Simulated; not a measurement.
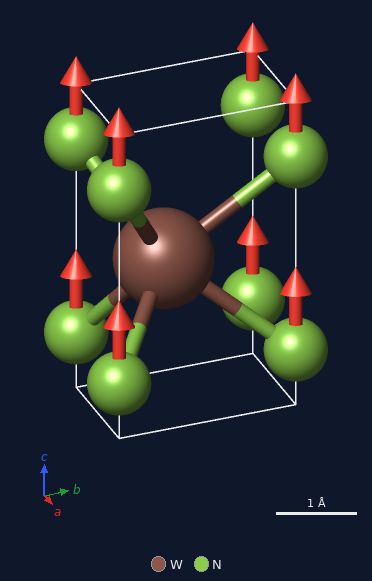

One vibrational mode of crystalline WN2 at the zone centre. The red arrows are the displacements of the atoms (eigenvector over the root of the mass), of arbitrary overall length and sign. A ball-and-stick model of the cell of the calculation, seen slightly off an axis.

The calculation used an electronic-structure code, DFT PBE, scalar-relativistic, plane waves, PAW.

Input file:
```yaml
crystal:
  lattice:
    - [2.9253190162, 2.9e-09, 0.0]
    - [-1.4626595106, 2.5334005807, 0.0]
    - [0.0, 0.0, 3.9126082862]
  atoms:
    - { symbol: W, position: [0.6666666667, 0.3333333333, 0.5] }
    - { symbol: "N", position: [0.0, 0.0, 0.8182495062] }
    - { symbol: "N", position: [0.0, 0.0, 0.1817504938] }
basis:
  ecutwfc: 420
kpoints:
  mp_grid: { grid: [12, 12, 8] }
hamiltonian:
  xc: pbe
scf:
  occupations: { method: fixed }
output:
  eigenvalues: true
phonons:
  method: dfpt
  dielectric: true
  rigid_motions: translations
  eigenvectors: true
  qmesh: [3, 3, 2]
  temperatures: { t_max: 1000, t_step: 100 }
  qpath:
    path:
      - [[0.0, 0.0, 0.0], [0.5, 0.0, 0.0], [0.33333333, 0.33333333, 0.0], [0.0, 0.0, 0.0], [0.0, 0.0, 0.5], [0.5, 0.0, 0.5], [0.33333333, 0.33333333, 0.5], [0.0, 0.0, 0.5]]
      - [[0.5, 0.0, 0.5], [0.5, 0.0, 0.0]]
      - [[0.33333333, 0.33333333, 0.5], [0.33333333, 0.33333333, 0.0]]
    npoints: 8
```

Run as
```bash
dft run input.yaml --threads 1 --pin off --max-ram 2560MiB --backend cpu --events-out ev --progress --plain --runs-dir out
```

Frequencies are those without the non-analytic (LO–TO) term.

Question: Describe the mode and give its frequency.

Answer: This is the A₂″ mode at 90.2 meV, optical level 3 of 4, counted from below, infrared-active by symmetry. The N sublattice moves against the W sublattice, along c; the kinetic energy is shared as N 87 %, W 13 %. Its infrared intensity is 0.17 (D/Å)²/amu.

Timing: a run of the PBE phonon calculation behind this needed 16 min (wall time) on one thread of Intel Xeon at 2.5 GHz (Skylake/Cascade Lake), with a peak memory of 0.99 GiB. The host was shared with other jobs. The program was a development build.
